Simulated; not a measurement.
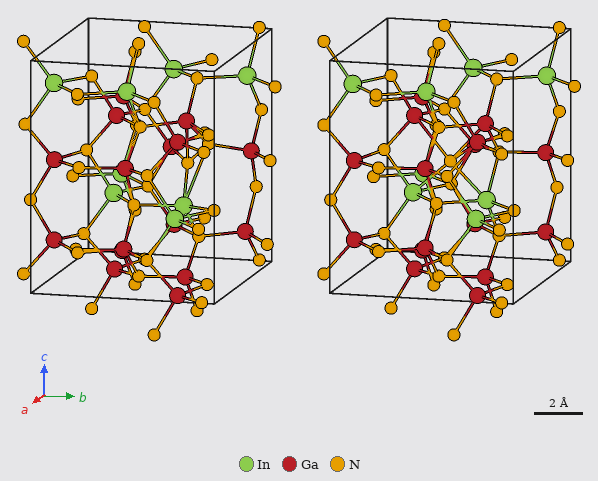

Two geometries of a defect cell of composition In$_{8}$Ga$_{16}$N$_{25}$, drawn at one scale. One is the start of a relaxation, the other its converged end. The picture is a ball-and-stick view of the cell of the calculation (origin shifted), seen slightly off an axis.

Method: DFT PBE, scalar-relativistic, plane waves, PAW. Set-up: plane-wave cutoff 420 eV; k-point mesh 2 × 2 × 2; occupations gaussian; smearing width 0.01 eV; mesh shifted by (0.5, 0.5, 0.5); collinear spin; atoms relaxed in a fixed cell; force threshold 0.025 eV/Å; at most 45 steps.

> Which one is relaxed?

The left one is the relaxed one. Case: N interstitial, charge +0, atoms relaxed at the host's cell. After 22 accepted moves (25 points after the start) the energy has fallen by 3.597 eV per cell of the calculation. The largest force component goes from 1.7 to 0.0061 eV/Å. The line search rejected the trial steps at points 14, 20 of the run, counted from 0. 1 step only repeated the SCF at the same geometry. The atom that moves furthest is an N atom (1.59 Å roughly along [−1 2 0]). By element the largest moves are N 1.59 Å, Ga 0.35 Å, In 0.30 Å. The cell stays as it was. Near-neighbour distances that change, for instance: Ga–N 2.425 → 3.604 Å, In–N 2.192 → 3.366 Å, Ga–N 1.981 → 2.759 Å, N–N 2.078 → 1.346 Å. New near contacts form, among them: N–N (2.08 → 1.35 Å). Near contacts open, among them: Ga–N (1.98 → 2.76 Å), In–N (2.19 → 3.37 Å). Among the angles between lasting bonds that change: N–Ga–N 168.4° → 112.3°, N–In–N 57.8° → 101.0°, In–N–Ga 95.8° → 135.6°. The program noted that the starting moments weren't kept. The run took 21 min on 4 threads of Intel(R) Xeon(R) 6975P-C (Granite Rapids), on a shared host, peak memory 3.7 GiB.

Limits of the set-up: the periodic images lie only 7.9 Å apart, so the values are limited by the cell's size.
